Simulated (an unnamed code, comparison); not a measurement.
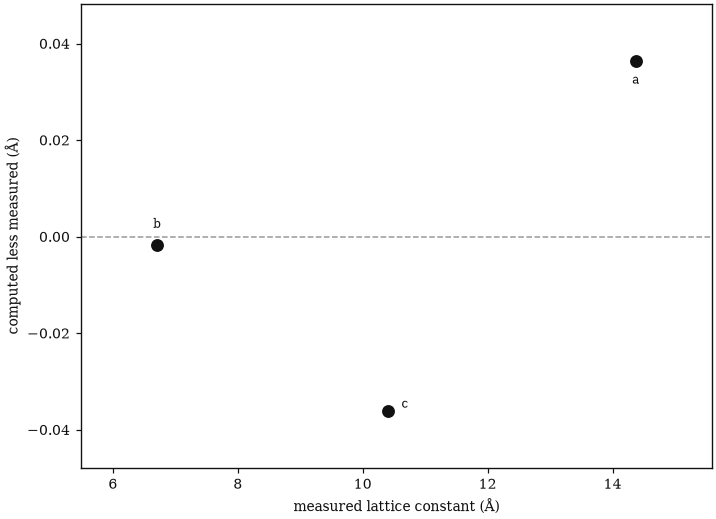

Caption: Comparison of calculated and measured values of the lattice constant for Y₂SiO₅ (monoclinic), space group C2/c (No. 15). The deviations are plotted against the measured values.

The measurement: bulk crystal.

The mean deviation, computed less measured, is 0.00 Å and the mean absolute deviation 0.02 Å. The values, computed (measured): a 14.41 (14.37); b 6.71 (6.71); c 10.36 (10.40).

Method: density functional and related methods for the ideal system with static nuclei, beside a published experiment (unnamed code).

```json
{"setting": "method", "value": "PBEsol"}
{"setting": "wave cutoff", "value": "420 eV"}
{"setting": "k mesh", "value": "4x4x4"}
```

Keep in mind: measured value quoted from an earlier experiment; about the measurement of a: literature value quoted for comparison in the DFT section; temperature not stated; same cell edge in the same C2/c setting; measured at an unstated temperature, computed for static nuclei; about the measurement of b: literature value quoted for comparison in the DFT section; temperature not stated; same cell edge along the unique axis; measured at an unstated temperature, computed for static nuclei; about the measurement of c: literature value quoted for comparison in the DFT section; temperature not stated; same cell edge in the same C2/c setting; measured at an unstated temperature, computed for static nuclei.

Notes kept with the whole set of runs made for this paper; some concern runs or levels that aren't shown here:
- Plain PBE (with or without D3, U or spin-orbit coupling) is not among the levels shown.
- r2SCAN is not among the levels shown.

Timing: 6 of the runs behind this (unnamed code; inputs of 32 atoms) needed 5.8 s to 2.1 min of wall time each (median 54 s), on 8 threads of Intel Xeon Platinum 8259CL (Skylake/Cascade Lake) or virtual AMD Turin (Zen 5). Of these: PBEsol single point, 5.8 s; PBEsol cell relaxation (2 runs), 46 to 62 s each. Each time covers all that its run computed. The hosts were shared, so the times are rough. The unnamed code was a development build.
